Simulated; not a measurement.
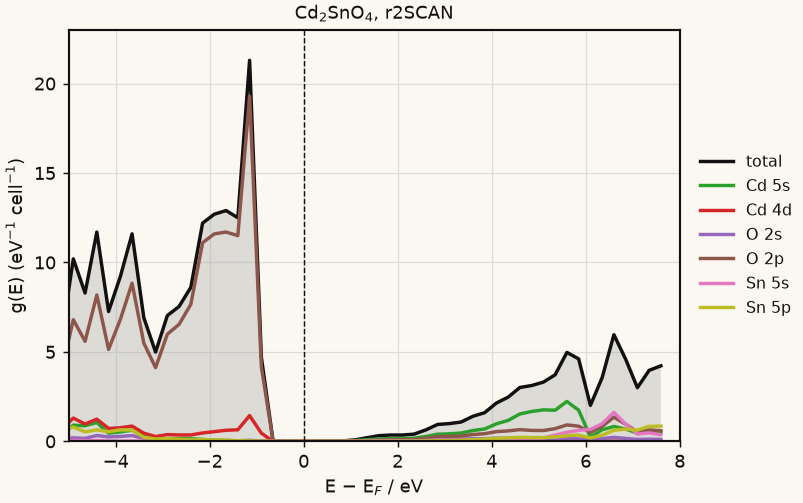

Density of states. Energies are counted from the Fermi level. The partial curves are projected on Löwdin-orthogonalised atomic shells.

Structure: Cd2SnO4, space group Pbam, 14 atoms in the cell, a database entry, rescaled.

Method: DFT with r2SCAN, PAW plane waves, no spin polarisation, 5×3×8 k mesh, 500 eV cutoff.

**Is there a gap at the Fermi level, and how wide?**

There is a gap; over the k points computed it is 1.28 eV.

**Where is the tallest peak in the window, and which states make it?**

The tallest peak in the window is at −1.2 eV; by projected weight it is O 2p almost alone.

**Which states form the top of the valence band?**

By projected weight, the top eV of the valence band is O 2p almost alone.

The atoms aren't at rest in this cell (largest force 2.4 eV/Å), so the relaxed material can differ. The cell is at 8 GPa in this functional.

Run time: the run behind this (14 atoms in its input) took 7.2 min (wall time) on one thread (processor not recorded). The program was a development build.
